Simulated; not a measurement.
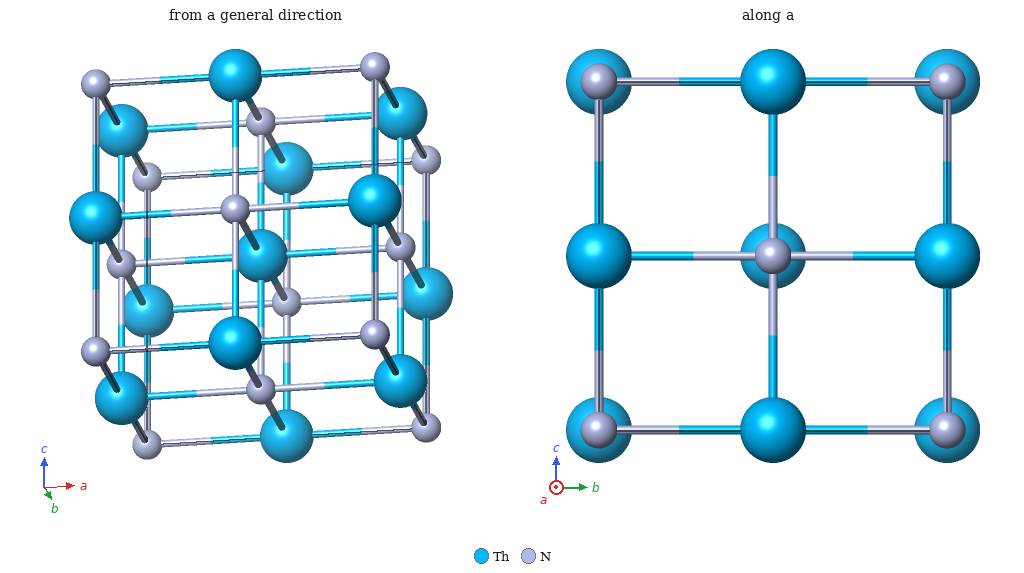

Shown here is a ball-and-stick view of the crystal, taken from a general direction and along the a axis. One conventional unit cell is framed, with atoms on its boundary repeated.

Q: Which compound is drawn?

A: ThN. The cell holds 4 Th, 4 N, counting shared atoms by their share.

Q: Which of the Bravais lattices applies?

A: Face-centred cubic.

Q: What space-group symmetry does the structure have?

A: Fm-3m (No. 225), with Th on 4b and N on 4a.

Q: How far does the bonding extend?

A: The bonds build a three-dimensional framework.

The structure was taken from a structure listed in the Materials Project. Earlier steps of the study may have refined or changed the cell and positions. A calculation with the program used it as input.

At this level of theory the cell isn't at rest (stretched, at -5 GPa), so its distances can differ from those at equilibrium, the more so the softer the solid.

Timing: a run of the calculation behind this (2 atoms in its input) took 27 s on one thread (processor not recorded). The program was a development build.
